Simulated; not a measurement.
**Run report: LaNi2Ge2, band-structure calculation**

System: LaNi2Ge2 (I4/mmm, 5 atoms in the cell).
Method: DFT PBEsol, scalar-relativistic, plane waves, PAW, no spin polarisation.

The structure derives from a Materials Project entry. Figures and captions count atoms from 1; the log counts them from 0 in places.

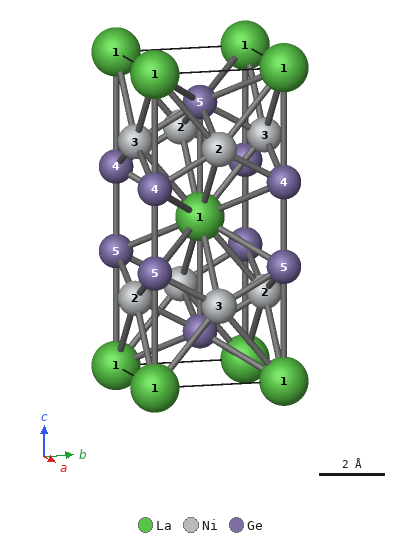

Figure 1. The structure (ball-and-stick view of the cell 2 times as large as that of the calculation, set on its symmetry axes, seen slightly off an axis; atoms are numbered from 1 in the order of the input).

### Input file
```yaml
crystal:
  lattice:
    - [-2.0749534481, 2.0749534481, 4.9030657278]
    - [2.0749534481, -2.0749534481, 4.9030657278]
    - [2.0749534481, 2.0749534481, -4.9030657278]
  atoms:
    - { symbol: La, position: [0.0, 0.0, 0.0] }
    - { symbol: Ni, position: [0.25, 0.75, 0.5] }
    - { symbol: Ni, position: [0.75, 0.25, 0.5] }
    - { symbol: Ge, position: [0.6347983678, 0.6347983678, 0.0] }
    - { symbol: Ge, position: [0.3652016322, 0.3652016322, 0.0] }
basis:
  ecutwfc: 420
kpoints:
  mp_grid: { grid: [12, 12, 12] }
  band_path:
    path:
      - [[0.0, 0.0, 0.0], [0.0, 0.0, 0.5], [0.25, 0.25, 0.25], [0.0, 0.5, 0.0], [0.0, 0.0, 0.0], [0.5, 0.5, -0.5], [0.29477353, 0.70522647, -0.29477353]]
      - [[-0.29477353, 0.29477353, 0.29477353], [0.0, 0.0, 0.0]]
      - [[0.0, 0.0, 0.5], [-0.08954705, 0.08954705, 0.5]]
      - [[0.5, 0.5, -0.08954705], [0.5, 0.5, -0.5]]
    npoints: 14
hamiltonian:
  xc: pbesol
scf:
  occupations: { method: gaussian, width: 0.1 }
  n_extra_bands: 12
output:
  forces: true
  stress: true
  eigenvalues: true
  populations: true
  dos: { projected: true, de: 0.02, nscf_kmesh: { grid: [18, 18, 18] } }
  bader: true
  write_density: true
  write_potential: true
  elf: true
  volumetric_format: npy
```

Run as:
```bash
dft run input.yaml --threads 2 --pin off --max-ram 5120MiB --backend cpu --events-out ev --progress --plain --runs-dir out
```

### What the program printed
```
La: projections on atomic orbitals take those of the free atom [Kr 4d10] 4f0 5s2 5p6 5d1 6s2, of charge +0.00 (hamiltonian.pseudopotentials.projection_atoms); the dataset's partial waves leave at most 1.9e-5 of an orbital's norm unspanned inside its sphere
scf.n_extra_bands = 12 over 38 filled bands (N_el = 75.0): the run solves 50 bands
Engine: dft, x86_64-unknown-linux-gnu
Pseudopotentials: kind: paw
Pseudopotential: La, paw, valence charge 11, recommended cutoff 420 eV (normal), La.paw
Pseudopotential: Ni, paw, valence charge 18, recommended cutoff 420 eV (normal), Ni.paw
Pseudopotential: Ge, paw, valence charge 14, recommended cutoff 420 eV (normal), Ge.paw
Functional definition: PBEsol
  exchange = pbesol_x
  correlation = pbesol_c
Crystal: 5 atoms, lattice volume = 84.439 Å³
Basis set: ecut = 420 eV, 1661 PW (Γ), exchange–correlation on 80×80×80 points (8 copies of the dense FFT grid, shifted against one another)
Bands: 50, of which v1, the nominal top of the filled ones, is band 38 counted from 1 (37 counted from 0)
Symmetry: 16 space group operations
Space group: I4/mmm (ITA 139), of the structure as read, at distance tolerance 4.4e-5 Å
k-points: 163 of 1728
Non-local potential: La, projectors of the file, l = 0: 3, l = 1: 2, l = 2: 2, l = 3: 3
Non-local potential: Ni, projectors of the file, l = 0: 3, l = 1: 2, l = 2: 3, l = 3: 1
Non-local potential: Ge, projectors of the file, l = 0: 2, l = 1: 2, l = 2: 3, l = 3: 1
PAW form: soft (Blöchl's): semilocal exchange-correlation on the pseudo side does not see the compensation charge
PAW frozen core: La, regenerated for the run's functional, and the local potential with it (the file was generated under x = pbe(κ = 0.804, μ = 0.2195149727645171), c = pbe(β = 0.06672455060314922))
PAW frozen core: Ni, regenerated for the run's functional, and the local potential with it (the file was generated under x = pbe(κ = 0.804, μ = 0.2195149727645171), c = pbe(β = 0.06672455060314922))
PAW frozen core: Ge, regenerated for the run's functional, and the local potential with it (the file was generated under x = pbe(κ = 0.804, μ = 0.2195149727645171), c = pbe(β = 0.06672455060314922))
PAW one-centre angular grid: La, 590 points (default); XC on 64 Gauss nodes
PAW one-centre angular grid: Ni, 590 points (default); XC on 64 Gauss nodes
PAW one-centre angular grid: Ge, 590 points (default); XC on 64 Gauss nodes
Initial density: superposition of atomic densities (neutral atoms: chi_scale 0, normalization atom), corrected by the library's trained network
Initial wavefunctions: pseudopotential atomic-orbital guess
Functional: x = pbesol(κ = 0.804, μ = 0.12345679012345678), c = pbesol(β = 0.046)
SCF iter   1: F=—  HF=-26281.880562 eV  |F-HF|=—  |Δ(HF+E_count)|=         —  Δρ=1.42e-2  dr2=1.08e-1  ethr=1.77e-3  ⟨swp⟩=5.7  Hψ=28197  notcnv=0  defer=12
preconditioner: auto → Kerker (q_TF=auto, 2.675 Å⁻¹)  [metal: Δε(μ)=0.005 eV  Ē_g=14.504 eV  σ=0.100 eV  W_gap=0.03  n_scr=32 (ndim 8)  ℏωp=30.5 eV  f_vac=0.000  D(μ)=4.44/eV (n_scr^D=36)]
SCF iter   2: F=—  HF=-26281.868324 eV  |F-HF|=—  |Δ(HF+E_count)|=   1.22e-2  Δρ=3.64e-3  dr2=7.41e-3  ethr=1.43e-4  ⟨swp⟩=2.1  Hψ=15844  notcnv=0  defer=199
SCF iter   3: F=—  HF=-26281.867604 eV  |F-HF|=—  |Δ(HF+E_count)|=   7.20e-4  Δρ=9.68e-4  dr2=6.33e-4  ethr=9.88e-6  ⟨swp⟩=1.9  Hψ=8675  notcnv=0  defer=199
SCF iter   4: F=—  HF=-26281.867508 eV  |F-HF|=—  |Δ(HF+E_count)|=   9.62e-5  Δρ=2.26e-4  dr2=5.00e-5  ethr=8.44e-7  ⟨swp⟩=2.0  Hψ=12250  notcnv=0  defer=199
SCF iter   5: F=—  HF=-26281.867495 eV  |F-HF|=—  |Δ(HF+E_count)|=   1.29e-5  Δρ=1.41e-4  dr2=1.80e-5  ethr=6.66e-8  ⟨swp⟩=2.0  Hψ=12572  notcnv=0  defer=199
SCF iter   6: F=—  HF=-26281.867493 eV  |F-HF|=—  |Δ(HF+E_count)|=   2.23e-6  Δρ=4.46e-5  dr2=1.78e-6  ethr=2.39e-8  ⟨swp⟩=2.0  Hψ=11841  notcnv=0  defer=199
SCF iter   7: F=—  HF=-26281.867493 eV  |F-HF|=—  |Δ(HF+E_count)|=   2.19e-7  Δρ=1.14e-5  dr2=1.63e-7  ethr=2.37e-9  ⟨swp⟩=2.1  Hψ=11666  notcnv=0  defer=199
SCF iter   8: F=-26281.867493 eV  HF=-26281.867493 eV  |F-HF|=6.90e-9  |Δ(HF+E_count)|=   2.04e-8  Δρ=2.28e-6  dr2=9.28e-9  ethr=1.33e-10  ⟨swp⟩=11.6  Hψ=52774  notcnv=0
SCF 1 converged in 8 iterations: F = -26281.867493 eV  dr2 = 9.28e-9
  greatest PAW one-centre occupation: 1.001 electrons in one spin orbital (limit 2), on the Ni atom at site 2 (counted from 0), in its partial waves of l = 1
NSCF: frozen V_eff on 130 k-points
NSCF: frozen V_eff on 480 k-points
SCF converged after 8 iterations
Free energy (F): -26281.867493 eV
Harris-Foulkes:  -26281.867493 eV  (|F-HF|=6.90e-9)
Internal energy: -26281.845715 eV  (E = F + TS)
E sigma→0 (E₀):  -26281.856604 eV
Entropy (-TS):   -0.021778 eV (-4.356 meV/atom)
Fermi energy:    14.240252 eV
--- Per-component energies (eV) ---
  E_band       = -834.725464
  E_kinetic    = 989.481315
  E_local      = -13989.876814  (includes V_loc(G=0)·N_el)
  E_nonlocal   = 2216.701853
  E_hartree    = 6100.056472
  E_xc         = -460.633644
  E_vxc        = -499.868537  (∫ρ·V_xc dr)
  E_paw        = -12483.702802  (= ΣΔE_a)
  E_vpaw       = -1751.282761  (= ΣTr[D̂ρ^β])
  E_aug_tail   = 0.001753  (compensation charges beyond the density's cutoff)
  E_ewald      = -8656.273808
  E_core_change = 2.399960  (= ΣΔE_core)
  E_smearing   = -0.021778  (= −TS)
  E_closure    = -0.000000  (closes the sum)
  Σ components = -26281.867493   (vs F -26281.867493, Δ=0.00e0)
--- Forces (eV/Å), atoms counted from 1 ---
  atom   1  La    -0.00000000     0.00000000     0.00000000
  atom   2  Ni     0.00000000    -0.00000000     0.00000000
  atom   3  Ni     0.00000000    -0.00000000     0.00000000
  atom   4  Ge    -0.00000000    -0.00000000    -0.00101394
  atom   5  Ge     0.00000000    -0.00000000     0.00101394
  max |Σ_I F_I| component: 1.18e-16 eV/Å
--- Stress (GPa, compression-positive) ---
        0.002168       0.000000       0.000000
        0.000000       0.002168       0.000000
        0.000000       0.000000       0.013061
  P = ⅓ Tr σ = 0.0058 GPa (0.058 kbar)
--- Band table (eV; the first three rows and the last of 163) ---
  k-point 0: bands = ["-88.4926", "-88.4903", "-49.0611", "-49.0580", "-49.0520", "-49.0520", "-49.0352", "-49.0352", "-17.7684", "-9.8380", "-9.7880", "-9.7880", "-9.7450", "-9.7450", "-9.7287", "-9.7268", "-9.7140", "-9.7139", "-9.6975", "-1.6209", "-1.4368", "-1.4368", "3.2540", "6.9431", "9.0508", "11.3623", "11.3623", "11.6526", "11.9941", "11.9941", "12.3709", "12.6311", "12.9155", "12.9155", "12.9745", "13.0180", "13.4755", "13.8030", "15.6934", "15.6934", "16.2002", "16.8999", "17.0262", "17.0392", "17.0392", "17.6715", "17.8577", "17.8577", "18.6075", "18.8408"]
  k-point 1: bands = ["-88.4925", "-88.4904", "-49.0609", "-49.0581", "-49.0521", "-49.0507", "-49.0364", "-49.0351", "-17.7651", "-9.8381", "-9.7886", "-9.7883", "-9.7454", "-9.7447", "-9.7284", "-9.7262", "-9.7139", "-9.7136", "-9.6979", "-1.6142", "-1.4853", "-1.4598", "3.4060", "6.8876", "9.1663", "11.1464", "11.3948", "11.6375", "11.7265", "11.8959", "12.5986", "12.6211", "12.8288", "12.9235", "12.9522", "13.0052", "13.6024", "13.7986", "15.1873", "15.8740", "16.4150", "16.9002", "17.0241", "17.0257", "17.0265", "17.2443", "17.9368", "18.2846", "18.3677", "18.8941"]
  k-point 2: bands = ["-88.4923", "-88.4906", "-49.0606", "-49.0583", "-49.0524", "-49.0474", "-49.0398", "-49.0348", "-17.7562", "-9.8384", "-9.7905", "-9.7889", "-9.7464", "-9.7437", "-9.7276", "-9.7245", "-9.7136", "-9.7125", "-9.6991", "-1.5966", "-1.5960", "-1.5221", "3.7979", "6.7665", "9.3860", "10.7638", "10.8921", "11.4914", "11.8311", "11.8380", "12.6078", "12.7355", "12.7369", "12.7940", "12.9356", "13.2082", "13.7110", "13.8265", "14.5345", "16.2619", "16.7472", "16.8935", "16.9825", "16.9826", "16.9933", "17.0866", "17.8357", "18.2202", "18.5197", "19.5085"]
  k-point 162: bands = ["-88.4925", "-88.4903", "-49.0611", "-49.0579", "-49.0520", "-49.0520", "-49.0352", "-49.0352", "-17.7660", "-9.8424", "-9.7960", "-9.7960", "-9.7366", "-9.7366", "-9.7336", "-9.7219", "-9.7075", "-9.7072", "-9.7042", "-1.8007", "-1.4417", "-1.4417", "4.7086", "4.8914", "10.2170", "11.1678", "11.1678", "11.6752", "11.8712", "11.8712", "11.8971", "11.9009", "12.9740", "13.4754", "13.4817", "13.4817", "14.6383", "15.3277", "16.3025", "16.4536", "16.6828", "16.6828", "16.9379", "17.1796", "17.1796", "17.2022", "17.2799", "17.2799", "17.5471", "18.0019"]
--- Löwdin populations: 5 sites ---
  site symbol       q [e]
     0     La     10.9228
     1     Ni     17.4535
     2     Ni     17.4535
     3     Ge     14.4026
     4     Ge     14.4026
  spilling = 0.004866 (of n_electrons = 75.000000)
--- Bader charges: 5 sites ---
  site symbol  charge [e]  shift [e]
     0     La      1.4181     0.0000
     1     Ni     -0.3508     0.0032
     2     Ni     -0.3507     0.0032
     3     Ge     -0.3583     0.0032
     4     Ge     -0.3582     0.0032
  estimated error of the sums over rays = 1.0e-3 e
```

### File bader_charges.tsv
```
# site	symbol	x_ang	y_ang	z_ang	partial_charge_e	electrons	volume_ang3	relative_density_drop	shared_charge_e	partial_wave_shift_e
# quadrature_error_electrons = 1.0e-3
0	La	0.0000	0.0000	0.0000	1.41808	55.58192	20.90	-	1.41808	0.00000
1	Ni	2.0750	0.0000	2.4515	-0.35083	28.35083	14.06	-	-0.35083	0.00316
2	Ni	0.0000	2.0750	2.4515	-0.35075	28.35075	14.06	-	-0.35075	0.00316
3	Ge	0.0000	0.0000	6.2249	-0.35832	32.35832	17.71	-	-0.35832	0.00316
4	Ge	0.0000	0.0000	3.5812	-0.35818	32.35818	17.71	-	-0.35818	0.00316
```

### File populations.tsv
```
# site	symbol	l	j	q
# orbitals = lowdin
# n_electrons = 75.000000
# spilling = 0.004866
# projection_atom_La: [Kr 4d10] 4f0 5s2 5p6 5d1 6s2
0	La	0_5S	-	1.936363
0	La	0_6S	-	0.445852
0	La	1_5P	-	5.965096
0	La	2_5D	-	2.368164
0	La	3_4F	-	0.207291
1	Ni	0_3S	-	1.987834
1	Ni	0_4S	-	0.549992
1	Ni	1_3P	-	5.993413
1	Ni	2_3D	-	8.922272
2	Ni	0_3S	-	1.987834
2	Ni	0_4S	-	0.549992
2	Ni	1_3P	-	5.993413
2	Ni	2_3D	-	8.922272
3	Ge	0_4S	-	1.406189
3	Ge	1_4P	-	2.999935
3	Ge	2_3D	-	9.996501
4	Ge	0_4S	-	1.406189
4	Ge	1_4P	-	2.999935
4	Ge	2_3D	-	9.996501
```

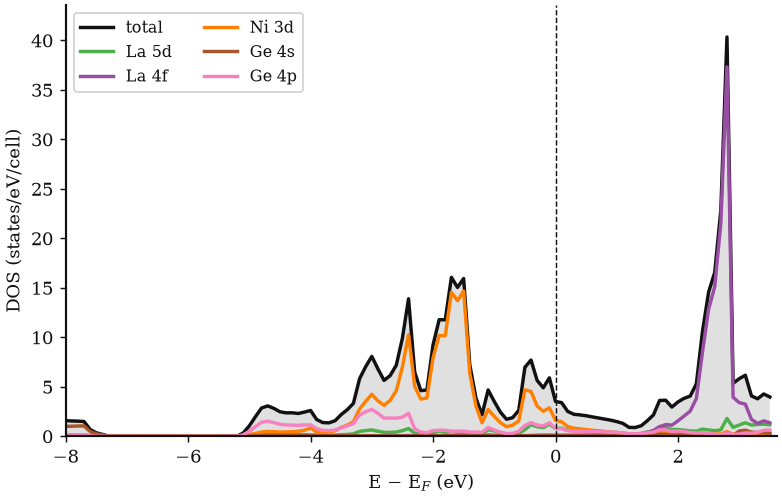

Figure 2. Density of states (projected on Löwdin-orthogonalised atomic shells), with energies from the Fermi level. There are states at the Fermi level: a metal at this level of theory.

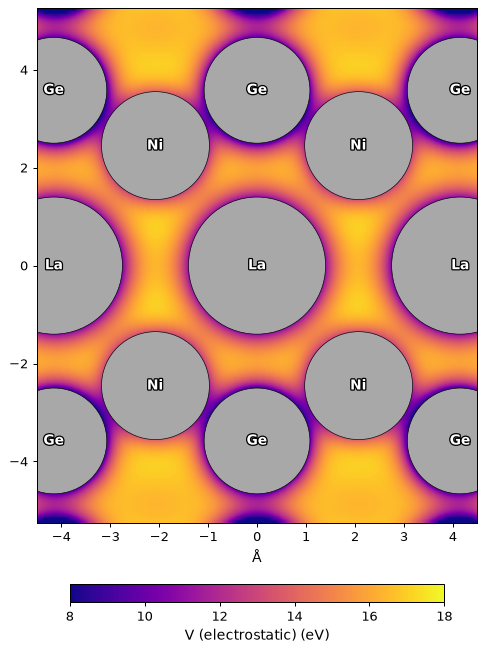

Figure 3. Electrostatic potential (local pseudopotential plus Hartree) felt by an electron on the (010) plane of the conventional cell. Grey discs, where drawn, cover atomic cores. The section cuts through La, Ni and Ge sites. Outside the cores the potential energy rises away from the atoms and is highest about 1.7 Å from the nearest atoms; outside the discs it spans about 9 eV, and its zero is arbitrary. The fields are those of the smooth PAW valence density.

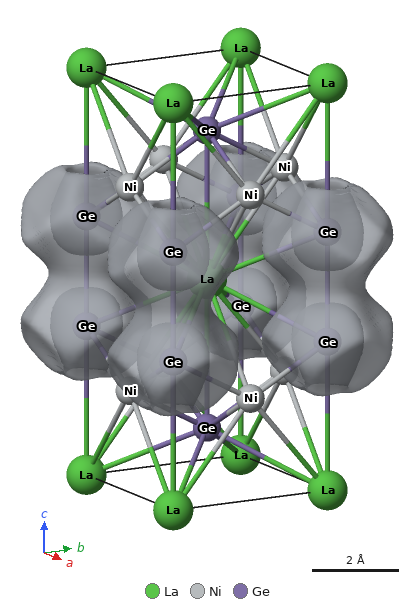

Figure 4. Isosurface of the ELF at 0.4 (grey), seen at an oblique angle. Core shells and regions of very low density are left out. Sticks mark near contacts. The outline is the cell set on symmetry axes. Values along some short contacts: Ni–Ge (2.36 Å): the ELF is about 0.40 at the midpoint (no localised pair between them). Ge–Ge (2.64 Å): the ELF is about 0.60 at the midpoint (no localised pair between them).

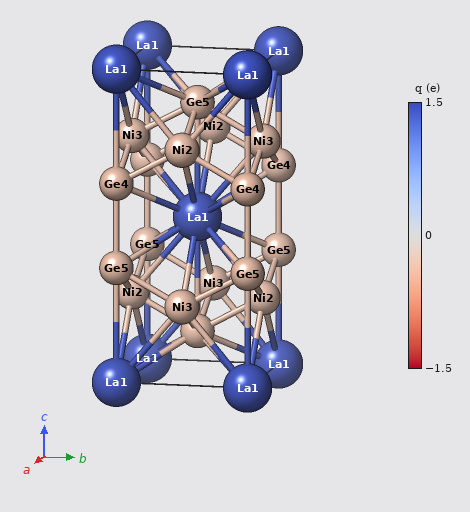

Figure 5. Bader charges, as the colour of each atom (ball-and-stick view of the cell 2 times as large as that of the calculation, set on its symmetry axes, seen slightly off an axis; atoms are numbered from 1 in the order of the input). By element: La +1.42, Ni −0.35 and Ge −0.36 e.

### Key numbers

```json
{"quantity": "outcome", "value": "converged"}
{"quantity": "space group (tolerance 0.01 Å)", "value": "I4/mmm (139)"}
{"quantity": "electrons treated", "value": "75"}
{"quantity": "free energy", "value": "−26281.8675 eV"}
{"quantity": "Fermi energy", "value": "14.240 eV"}
{"quantity": "gap on the k-point mesh", "value": "none (metallic)"}
{"quantity": "pressure", "value": "0.01 GPa"}
{"quantity": "largest force (length of the vector)", "value": "0.001 eV/Å"}
{"quantity": "hardware", "value": "2 threads of Intel Xeon @ 2.50GHz (Skylake/Cascade Lake), 189 GiB of memory available, shared host"}
{"quantity": "wall time", "value": "3.1 min (CPU time 6.1 min)"}
{"quantity": "peak memory", "value": "1.3 GiB"}
```

The run has no spin polarisation, so a magnetic state may lie lower.
